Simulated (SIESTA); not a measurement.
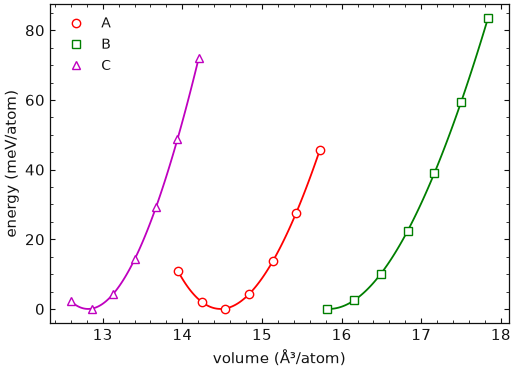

The picture above shows the energy against volume, with one curve for each compound, for MnAu, MnPd and TiNi (all in space group P4/mmm (No. 123)). The labels are replaced by letters.

Method: DFT in numerical atomic orbitals with pseudopotentials, collinear spins; energies at scaled volumes of the given cell, shape and fractions fixed, counted from the fit's minimum, third-order Birch-Murnaghan fit (SIESTA 5.4.2). Level: PBEsol, collinear spin.

- occupations: Fermi–Dirac
- smearing width: 0.05 eV
- potentials: PseudoDojo 0.4 standard, converted to PSML, two zetas on semicore shells

> Which letter stands for which compound?

A: MnPd; B: MnAu; C: TiNi.

Limits of the calculation: the fit and the printed pressures don't fully agree, or the minimum lies near the end of the range (MnAu); mulliken charges of long orbitals; short basis over semicore shells; spin-orbit coupling left out, heavy elements (MnAu); shape and atomic fractions are frozen while scaling, which makes layered, chain and framework solids too stiff.

Timing: 3 timed runs behind this (PBEsol equation of state; inputs of 2 atoms) took 8.5 to 24 min of wall time each, on one thread of Arm Neoverse V2 or Intel Xeon 6975P-C (Granite Rapids). The hosts were shared with other jobs, which can slow a run.
